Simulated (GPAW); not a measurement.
# Pd (Fm-3m) in GPAW: settings compared

Aim: see how the results for Pd move with the level of theory and the settings. Levels: PBEsol, PBEsol+D3, PBEsol+D3(BJ), PBEsol+D3(BJ)+ATM, PBEsol+D4. Tasks: relaxation of cell and atoms.

Everything below comes from runs of GPAW 26.7.0. Logs are shortened: lines on timing, memory, paths and dates and some standing lists are left out, and cuts for length are marked. The log counts tension as positive stress, the text compression.

**1. The structure**

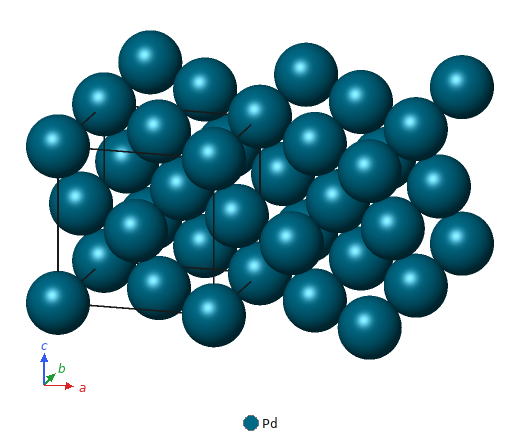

The structure, seen slightly off an axis (palladium blue).

**2. Relaxation of cell and atoms, PBEsol**

Contents of run.py:

```python
from ase import Atoms
from ase.filters import FrechetCellFilter
from ase.io import write
from ase.optimize import BFGS
from gpaw import GPAW, PW, setup_paths

setup_paths.insert(0, '.')

atoms = Atoms(['Pd'],
              cell=[[0.0, 1.9465, 1.9465],
                    [1.9465, 0.0, 1.9465],
                    [1.9465, 1.9465, 0.0]],
              scaled_positions=[[0.0, 0.0, 0.0]],
              pbc=True)

calc = GPAW(mode=PW(600),
            xc='PBEsol',
            kpts={'size': (12, 12, 12), 'gamma': True},
            occupations={'name': 'fermi-dirac', 'width': 0.05},
            nbands=17,
            convergence={'density': 1e-05, 'forces': 0.0001},
            maxiter=150,
            txt='gpaw.txt')
atoms.calc = calc
opt = BFGS(FrechetCellFilter(atoms), trajectory='relax.traj', logfile='-')
done = opt.run(fmax=0.02, steps=60)
calc.write('gs.gpw')
write('result.traj', atoms)
print('Converged:', done)
print('Cell:', atoms.cell.cellpar().round(4))
print('Volume:', round(atoms.get_volume(), 4))
print(atoms.get_scaled_positions().round(5))
```

Potentials or basis: PAW data sets generated in the run's folder for this functional, pw.

Started as:

```
> gpaw-setup -f PBEsol Pd
> OMP_NUM_THREADS=1 python run.py
```

gpaw.txt:

```text
__  _  _
 | _ |_)|_||  |
 |__||  | ||/\| - 26.7.0

Input parameters:
  mode=PW(ecut=600.0),
  convergence={'density': 1e-05, 'forces': 0.0001},
  kpts=MonkhorstPack(size=(12, 12, 12), gamma=True),
  maxiter=150,
  nbands=17,
  occupations=Occupations(name='fermi-dirac', width=0.05),
  xc=XC(name='PBEsol')

Diagonalizing LCAO Hamiltonian
Converting LCAO to pw mode

       Pd

Atoms  # Å, Bohr magnetons
|   | symbol |        x |        y |        z |    initial magnetic moments |
|---|--------|----------|----------|----------|-----------------------------|
| 0 |     Pd | 0.000000 | 0.000000 | 0.000000 | ( 0.0000,  0.0000,  0.0000) |

Unit cell  # Å
| periodic |        x |        y |        z |  lengths |    angles |
|----------|----------|----------|----------|----------|-----------|
|      yes | 0.000000 | 1.946500 | 1.946500 | 2.752767 | 60.000000 |
|      yes | 1.946500 | 0.000000 | 1.946500 | 2.752767 | 60.000000 |
|      yes | 1.946500 | 1.946500 | 0.000000 | 2.752767 | 60.000000 |

Number of symmetries: 48
Symmetry operations  # r_c * U_cc + t_c -> r_c
|    | kind |            matrix            |
|----|------|------------------------------|
|  0 |  σ   |  1, 0, 0,  1, 0,-1,  1,-1, 0 |
|  1 |  C2  |  1, 0, 0,  1,-1, 0,  1, 0,-1 |
|  2 |  E   |  1, 0, 0,  0, 1, 0,  0, 0, 1 |
|  3 |  σ   |  1, 0, 0,  0, 0, 1,  0, 1, 0 |
|  4 |  C4  |  1, 0,-1,  1, 0, 0,  1,-1, 0 |
|  5 |  S6  |  1, 0,-1,  1,-1, 0,  1, 0, 0 |
|  6 |  σ   |  1, 0,-1,  0, 1,-1,  0, 0,-1 |
|  7 |  C3  |  1, 0,-1,  0, 0,-1,  0, 1,-1 |
|  8 |  S6  |  1,-1, 0,  1, 0, 0,  1, 0,-1 |
|  9 |  C4  |  1,-1, 0,  1, 0,-1,  1, 0, 0 |
| 10 |  C3  |  1,-1, 0,  0,-1, 1,  0,-1, 0 |
| 11 |  σ   |  1,-1, 0,  0,-1, 0,  0,-1, 1 |
| 12 |  σ   |  0, 1, 0,  1, 0, 0,  0, 0, 1 |
| 13 |  C4  |  0, 1, 0,  0, 1,-1, -1, 1, 0 |
[... 144 lines left out ...]
SCF iterations
|iter     | |      energy | eigst |  dens |force |
|---------|-|-------------|-------|-------|------|
|iter:   1| |   -5.721736 | -0.10 |       |      |
|iter:   2| |   -5.450113 | -2.55 | -0.96 |      |
|iter:   3| |   -4.612340 | -1.42 | -1.01 |      |
|iter:   4| |   -4.601115 | -3.39 | -2.02 |      |
|iter:   5| |   -4.597270 | -3.96 | -2.18 |      |
|iter:   6| |   -4.597278c| -6.31 | -3.58 |      |
|iter:   7| |   -4.597279c| -7.12 | -4.13 |      |
|iter:   8| |   -4.597279c| -7.71c| -4.94 |      |
|iter:   9| |   -4.597279c| -8.53c| -5.58c|      |
|iter:  10| |   -4.597279c| -9.37c| -6.58c|-23.92c|

Converged in 10 steps
Energy contributions relative to reference atoms: (reference = -137160.600186)

Energy contributions:
  Kinetic:          -5.344195
  Coulomb:           0.463654
  Zero:             -0.148526
  External:          0.000000
  Xc:                0.441557
  Entropy:          -0.019540
  Spinorbit:         0.000000
  ----------------------------
  Free energy:      -4.607049
  Extrapolated:     -4.597279
[... 12 lines left out ...]
|          5 |         6.481 |     2.000 |
[... 9 lines left out ...]
|         15 |        39.494 |     0.000 |
|         16 |        39.494 |     0.000 |

No gap
No difference between direct/indirect transitions

Stress tensor  # eV/Ang^3
|        x |        y |        z |
|----------|----------|----------|
| 0.015594 | 0.000000 | 0.000000 |
| 0.000000 | 0.015594 | 0.000000 |
| 0.000000 | 0.000000 | 0.015594 |

Forces  # eV/Ang
|        x |        y |       z |
|----------|----------|---------|
| -0.00000 | -0.00000 | 0.00000 |  # Pd   0

Interpolating wave functions to new cell

       Pd

Atoms  # Å, Bohr magnetons
|   | symbol |         x |         y |        z |    initial magnetic moments |
|---|--------|-----------|-----------|----------|-----------------------------|
| 0 |     Pd | -0.000000 | -0.000000 | 0.000000 | ( 0.0000,  0.0000,  0.0000) |

Unit cell  # Å
| periodic |         x |         y |         z |  lengths |    angles |
|----------|-----------|-----------|-----------|----------|-----------|
|      yes | -0.000000 |  1.940115 |  1.940115 | 2.743736 | 60.000000 |
|      yes |  1.940115 | -0.000000 |  1.940115 | 2.743736 | 60.000000 |
|      yes |  1.940115 |  1.940115 | -0.000000 | 2.743736 | 60.000000 |

Number of symmetries: 48
Symmetry operations  # r_c * U_cc + t_c -> r_c
|    | kind |            matrix            |
|----|------|------------------------------|
|  0 |  σ   |  1, 0, 0,  1, 0,-1,  1,-1, 0 |
|  1 |  C2  |  1, 0, 0,  1,-1, 0,  1, 0,-1 |
|  2 |  E   |  1, 0, 0,  0, 1, 0,  0, 0, 1 |
|  3 |  σ   |  1, 0, 0,  0, 0, 1,  0, 1, 0 |
|  4 |  C4  |  1, 0,-1,  1, 0, 0,  1,-1, 0 |
|  5 |  S6  |  1, 0,-1,  1,-1, 0,  1, 0, 0 |
|  6 |  σ   |  1, 0,-1,  0, 1,-1,  0, 0,-1 |
|  7 |  C3  |  1, 0,-1,  0, 0,-1,  0, 1,-1 |
|  8 |  S6  |  1,-1, 0,  1, 0, 0,  1, 0,-1 |
|  9 |  C4  |  1,-1, 0,  1, 0,-1,  1, 0, 0 |
| 10 |  C3  |  1,-1, 0,  0,-1, 1,  0,-1, 0 |
| 11 |  σ   |  1,-1, 0,  0,-1, 0,  0,-1, 1 |
| 12 |  σ   |  0, 1, 0,  1, 0, 0,  0, 0, 1 |
| 13 |  C4  |  0, 1, 0,  0, 1,-1, -1, 1, 0 |
[... 144 lines left out ...]
SCF iterations
|iter     | |      energy | eigst |  dens |force |
|---------|-|-------------|-------|-------|------|
|iter:   1| |   -4.602846 | -2.04 |       |      |
|iter:   2| |   -4.601755 | -4.90 | -2.19 |      |
|iter:   3| |   -4.598697c| -3.98 | -2.25 |      |
|iter:   4| |   -4.598759c| -6.03 | -3.11 |      |
|iter:   5| |   -4.598808c| -6.31 | -3.35 |      |
|iter:   6| |   -4.598808c| -8.72c| -4.42 |      |
|iter:   7| |   -4.598808c| -8.78c| -4.64 |      |
|iter:   8| |   -4.598808c| -9.98c| -6.31c|      |
|iter:   9| |   -4.598808c|-10.48c| -6.63c|-25.03c|

Converged in 9 steps
Energy contributions relative to reference atoms: (reference = -137160.600186)

Energy contributions:
  Kinetic:          -4.705728
  Coulomb:          -0.058716
  Zero:             -0.148091
  External:          0.000000
  Xc:                0.323351
  Entropy:          -0.019249
  Spinorbit:         0.000000
  ----------------------------
  Free energy:      -4.608433
  Extrapolated:     -4.598808
[... 12 lines left out ...]
|          5 |         6.600 |     2.000 |
[... 9 lines left out ...]
|         15 |        39.850 |     0.000 |
|         16 |        39.850 |     0.000 |

No gap
No difference between direct/indirect transitions

Stress tensor  # eV/Ang^3
|         x |         y |         z |
|-----------|-----------|-----------|
|  0.003567 | -0.000000 |  0.000000 |
| -0.000000 |  0.003567 | -0.000000 |
|  0.000000 | -0.000000 |  0.003567 |

Forces  # eV/Ang
|       x |       y |       z |
|---------|---------|---------|
| 0.00000 | 0.00000 | 0.00000 |  # Pd   0

Interpolating wave functions to new cell

       Pd

Atoms  # Å, Bohr magnetons
|   | symbol |         x |        y |         z |    initial magnetic moments |
|---|--------|-----------|----------|-----------|-----------------------------|
| 0 |     Pd | -0.000000 | 0.000000 | -0.000000 | ( 0.0000,  0.0000,  0.0000) |

Unit cell  # Å
| periodic |        x |        y |        z |  lengths |    angles |
|----------|----------|----------|----------|----------|-----------|
|      yes | 0.000000 | 1.938249 | 1.938249 | 2.741098 | 60.000000 |
|      yes | 1.938249 | 0.000000 | 1.938249 | 2.741098 | 60.000000 |
|      yes | 1.938249 | 1.938249 | 0.000000 | 2.741098 | 60.000000 |

Number of symmetries: 48
Symmetry operations  # r_c * U_cc + t_c -> r_c
|    | kind |            matrix            |
|----|------|------------------------------|
|  0 |  σ   |  1, 0, 0,  1, 0,-1,  1,-1, 0 |
|  1 |  C2  |  1, 0, 0,  1,-1, 0,  1, 0,-1 |
|  2 |  E   |  1, 0, 0,  0, 1, 0,  0, 0, 1 |
|  3 |  σ   |  1, 0, 0,  0, 0, 1,  0, 1, 0 |
|  4 |  C4  |  1, 0,-1,  1, 0, 0,  1,-1, 0 |
|  5 |  S6  |  1, 0,-1,  1,-1, 0,  1, 0, 0 |
|  6 |  σ   |  1, 0,-1,  0, 1,-1,  0, 0,-1 |
|  7 |  C3  |  1, 0,-1,  0, 0,-1,  0, 1,-1 |
|  8 |  S6  |  1,-1, 0,  1, 0, 0,  1, 0,-1 |
|  9 |  C4  |  1,-1, 0,  1, 0,-1,  1, 0, 0 |
| 10 |  C3  |  1,-1, 0,  0,-1, 1,  0,-1, 0 |
| 11 |  σ   |  1,-1, 0,  0,-1, 0,  0,-1, 1 |
| 12 |  σ   |  0, 1, 0,  1, 0, 0,  0, 0, 1 |
| 13 |  C4  |  0, 1, 0,  0, 1,-1, -1, 1, 0 |
[... 144 lines left out ...]
SCF iterations
|iter     | |      energy | eigst |  dens |force |
|---------|-|-------------|-------|-------|------|
|iter:   1| |   -4.599305 | -3.10 |       |      |
|iter:   2| |   -4.599206 | -5.96 | -2.72 |      |
|iter:   3| |   -4.598914c| -5.06 | -2.78 |      |
|iter:   4| |   -4.598918c| -7.06 | -3.64 |      |
|iter:   5| |   -4.598921c| -7.39 | -3.88 |      |
|iter:   6| |   -4.598921c| -8.09c| -4.93 |      |
|iter:   7| |   -4.598922c| -8.06c| -5.17c|      |
|iter:   8| |   -4.598922c| -9.60c| -6.71c|-24.85c|

Converged in 8 steps
Energy contributions relative to reference atoms: (reference = -137160.600186)

Energy contributions:
  Kinetic:          -4.513170
  Coulomb:          -0.216239
  Zero:             -0.147981
  External:          0.000000
  Xc:                0.288049
  Entropy:          -0.019164
  Spinorbit:         0.000000
  ----------------------------
  Free energy:      -4.608504
  Extrapolated:     -4.598922
[... 12 lines left out ...]
|          5 |         6.635 |     2.000 |
[... 9 lines left out ...]
|         15 |        39.955 |     0.000 |
|         16 |        39.955 |     0.000 |

No gap
No difference between direct/indirect transitions

Stress tensor  # eV/Ang^3
|         x |         y |         z |
|-----------|-----------|-----------|
| -0.000087 | -0.000000 |  0.000000 |
| -0.000000 | -0.000087 | -0.000000 |
|  0.000000 | -0.000000 | -0.000087 |

Forces  # eV/Ang
|        x |       y |       z |
|----------|---------|---------|
| -0.00000 | 0.00000 | 0.00000 |  # Pd   0

# Writing to gs.gpw (mode='')
```

Wall time 17 s (1 thread of Intel Xeon 6975P-C (Granite Rapids), shared host); peak memory 0.17 GiB.

What came out:

```yaml
Free_energy: -4.6085 eV
Relaxed_volume: 14.56 Å³/atom
Relaxed_cell: a = 2.741 Å, b = 2.741 Å, c = 2.741 Å, α = 60.00°, β = 60.00°, γ = 60.00°
Space_group_after_relaxing_to_0.05_Å: Fm-3m (No. 225)
Energy_gained_by_relaxing: 1.6 meV/atom
Ionic_steps: 3
Pressure_after_relaxing: 0.0 GPa
Band_gap_on_the_k_mesh: none (metal or under the smearing width)
```

The path:
| step | energy change (eV) | largest force (eV/Å) | pressure (GPa) | volume (Å³) |
| --- | --- | --- | --- | --- |
| 1 | 0.0000 | 0.0000 | -2.50 | 14.75 |
| 2 | -0.0015 | 0.0000 | -0.57 | 14.61 |
| 3 | -0.0016 | 0.0000 | 0.01 | 14.56 |

Final structure:
```
CELL_PARAMETERS angstrom
0.00000 1.93825 1.93825
1.93825 0.00000 1.93825
1.93825 1.93825 0.00000
ATOMIC_POSITIONS crystal
Pd 0.00000 0.00000 0.00000
```

Levels at points of the mesh, in eV from the Fermi level:
```csv
k point,band 5,band 6,band 7,band 8,band 9,band 10,band 11,band 12
"(0.00, 0.00, 0.00)",-2.90,-2.90,-2.90,-1.23,-1.23,17.44,22.53,22.53
"(0.50, 0.50, 0.00)",-5.21,-0.03,0.32,0.32,3.27,10.87,13.49,13.49
"(0.50, 0.50, 0.50)",-2.94,-2.94,0.00,0.00,0.90,7.40,16.75,22.06
```

Caveat: later steps reuse the first step's grids.

(Part 1 of 2 ends here.)
